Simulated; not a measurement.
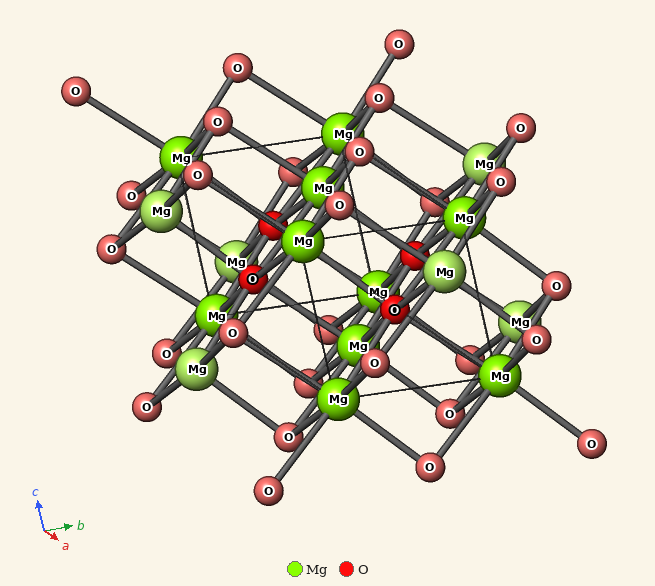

Ball-and-stick model, viewed from a general direction. The edges of the conventional unit cell are marked. Bonds that leave the box are completed with the atoms at their other ends, in fainter colours.

Cell parameters: a = 5.138 Å, b = 3.138 Å, c = 2.898 Å, α = 90.00°, β = 121.04°, γ = 90.00°.

Connected in the drawing: Mg–O up to 2.58 Å (cut-off distances).

> What ratio of elements does the structure have?

MgO. The cell holds 2 Mg, 2 O, counting shared atoms by their share.

> Which space group describes the structure?

C2 (No. 5), with Mg on 2a and O on 2b.

> What is the topology of the bonding, in broad terms?

The bonds build a three-dimensional framework.

Starting structure: a measured structure from the Crystallography Open Database. The cell was then strained or its atoms displaced on purpose. It went into a calculation with the program.

At this level of theory the cell isn't at rest (stretched, at -7 GPa), so its distances can differ from those at equilibrium, the more so the softer the solid.

Cost: the PBEsol single point behind this (2 atoms in its input) took 14 s on one thread (processor not recorded). Launch command: `dft run input.yaml --threads 1 --pin off --max-ram 1331MiB --backend cpu --events-out ev --progress --plain --runs-dir out`. The program was a development build.
